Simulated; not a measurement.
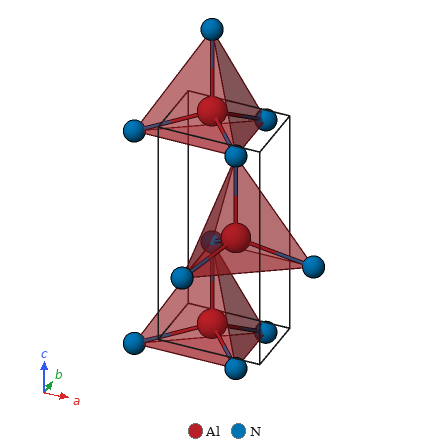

System: AlN, space group P6_3mc (No. 186). The picture shows the cell.

Starting cell:
```xyz
4
Lattice="3.1110 0.0000 0.0000 -1.5555 2.6942 0.0000 0.0000 0.0000 4.9780" Properties=species:S:1:pos:R:3 pbc="T T T"
Al    0.0000    1.7961    0.0000
Al    1.5555    0.8981    2.4890
N     0.0000    1.7961    1.9165
N     1.5555    0.8981    4.4055
```

Method: one atom of a crystal moved along a line, all else fixed, by plane-wave density functional theory with PAW datasets, free energies less that of the undisturbed cell, pressure positive in compression; scalar-relativistic. Level: r2SCAN, no spin polarisation.

```json
{"setting": "wave cutoff", "value": "500 eV"}
{"setting": "k mesh", "value": "12×12×6"}
{"setting": "occupations", "value": "Gaussian"}
{"setting": "smearing width", "value": "0.05 eV"}
{"setting": "k shift", "value": "(0, 0, 0) (mesh steps)"}
{"setting": "start", "value": "as given"}
{"setting": "moved atom", "value": "3"}
{"setting": "direction", "value": "(-0.8251, -0.4764, 0.3037) (Cartesian unit vector)"}
```

What does the calculation give for the energy change, force along the direction (sum over moved atoms) and pressure against displacement? The displacement takes the values −0.20, −0.16, −0.12, −0.08, −0.04, 0.00, 0.08, 0.12, 0.16, 0.20 Å.

The energy rises on both sides of the starting structure, which is therefore a minimum along this path. The energy change is 0.2444 eV/cell at displacement −0.20 Å and 0.4690 eV/cell at 0.20 Å; the lowest computed point is at displacement 0.00 Å (0.0000 eV/cell). The force along the direction (sum over moved atoms) falls from 2.14 eV/Å at displacement −0.20 Å to −5.34 eV/Å at 0.20 Å, and changes sign near 0.00 Å. The pressure goes from 1.476 GPa at displacement −0.20 Å to 3.065 GPa at 0.20 Å, not monotonically, with a low of −0.603 GPa at 0.00 Å, and changes sign near −0.10 Å and 0.09 Å. The harmonic force constant k (E = k x²/2 near the start) is 17 eV/Å².

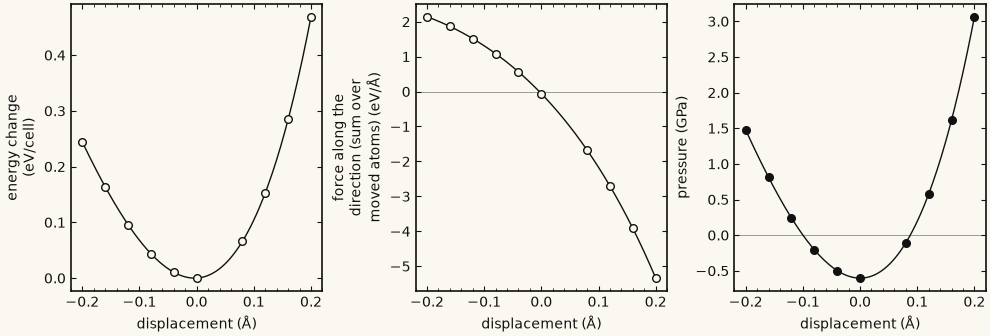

Note: reference crystal is not relaxed.

Run times: 10 of the runs behind this (r2SCAN single point; inputs of 4 atoms) took 5.2 to 12 s of wall time each (median 7.2 s), on 1 to 2 threads of Intel Xeon Platinum 8259CL (Skylake/Cascade Lake) or virtual AMD Turin (Zen 5). Launch command of the longest: `dft run input.yaml --threads 2 --pin off --max-ram 5120MiB --backend cpu --events-out ev --progress --plain --runs-dir out`. The hosts were shared, and the program was a development build.
